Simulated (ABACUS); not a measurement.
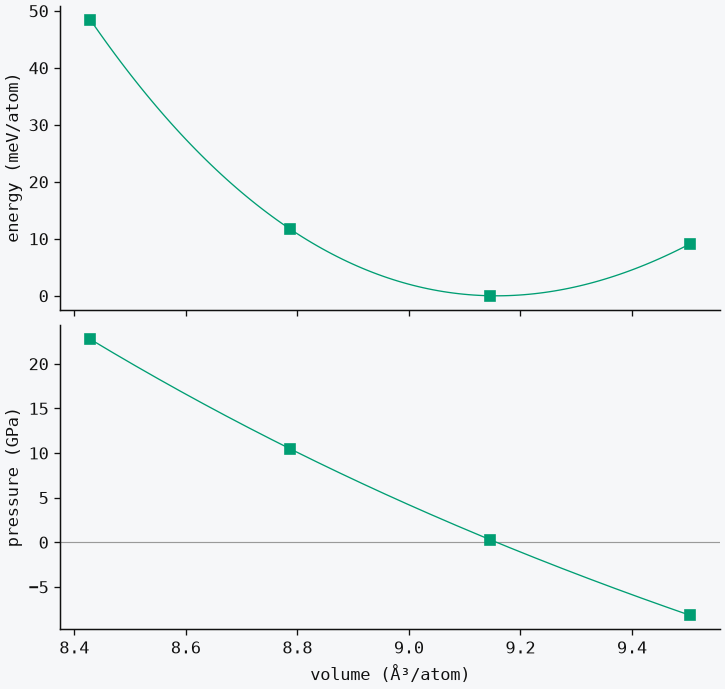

The picture above shows the energy and pressure against volume for BN, space group P6_3/mmc (No. 194).

Cell as given: a = 2.498 Å, b = 2.498 Å, c = 6.636 Å, α = 90.00°, β = 90.00°, γ = 120.00°; 4 atoms.

How it was computed, with ABACUS 3.10.1: DFT in plane waves or numerical atomic orbitals with pseudopotentials, no spin polarisation; energies at scaled volumes of the given cell, shape and fractions fixed, counted from the fit's minimum, third-order Birch-Murnaghan fit. Level: PBE.

- k mesh: 8×8×3
- occupations: Fermi–Dirac
- smearing width: 0.05 eV
- potentials: PseudoDojo NC SR 0.4.1 PBE standard
- wave cutoff: 1361 eV
- density cutoff: 5442 eV
- program settings: basis TZDP

Give the values behind the plot as a table.

```csv
volume (Å³/atom),energy (meV/atom),pressure (GPa)
8.4286,48.47,22.76
8.7872,11.70,10.47
9.1459,0.01,0.29
9.5046,9.14,-8.19
```

Keep in mind: home made orbitals; the atomic fractions, and in a volume scan the shape, are frozen while scaling, which makes layered, chain and framework solids too stiff.

Time and hardware: 5 timed runs behind this (PBE equation of state; inputs of 4 atoms) needed 12 to 48 s of wall time each (median 12 s), on 4 MPI ranks of Intel Xeon 6975P-C (Granite Rapids). Launch command: `OMP_NUM_THREADS=1 mpirun -np 4 abacus > log`. The hosts were shared, so the times are rough.
